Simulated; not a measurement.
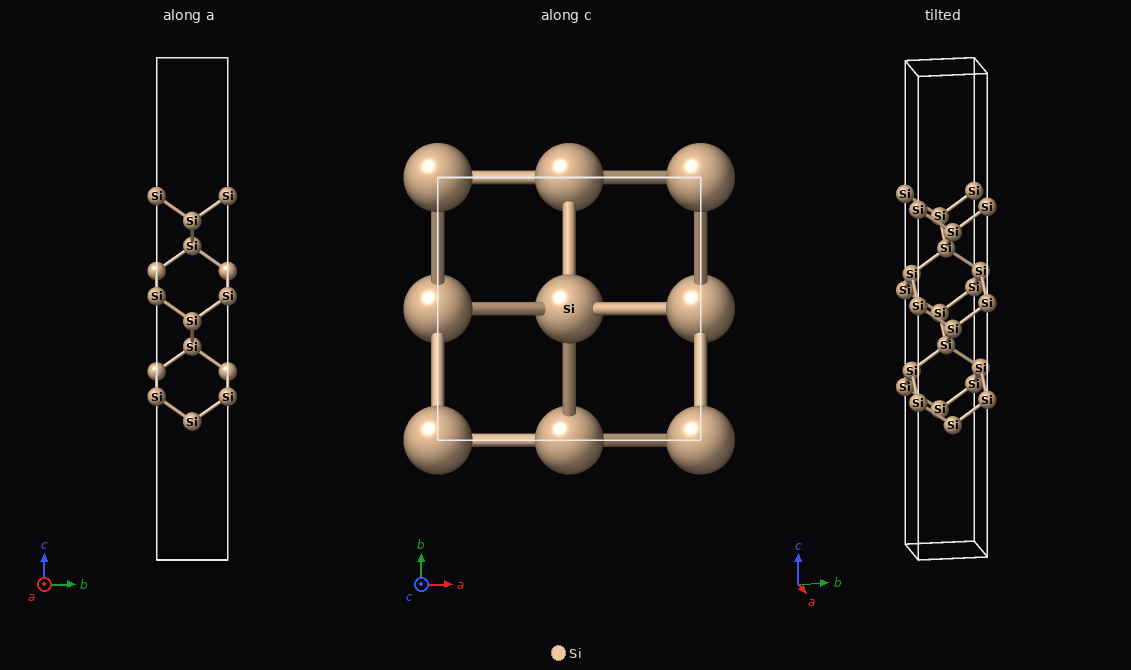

A ball-and-stick rendering, viewed along the a axis, along the c axis and slightly off an axis. The frame is the simulation cell; atoms at its boundary are shown with their periodic copies.

The element is silicon. The cell holds ten atoms. With all contacts inside bonding distance counted, the coordination numbers are Si 2 to 4 (mean 3.6). The contacts within bonding distance build Si layers parallel to (001).

The cell started as a structure based on an entry of the Crystallography Open Database, from which, or from its relaxed cell, a slab was cut. The atoms were relaxed in a fixed cell with DFT PBE, scalar-relativistic, plane waves, PAW.

The PBE relaxation behind this (10 atoms in its input) took 66 s of wall time on one thread of Intel Xeon Platinum 8259CL (Skylake/Cascade Lake), with a peak memory of 0.6 GiB. The host was shared with other jobs. The program was a development build.
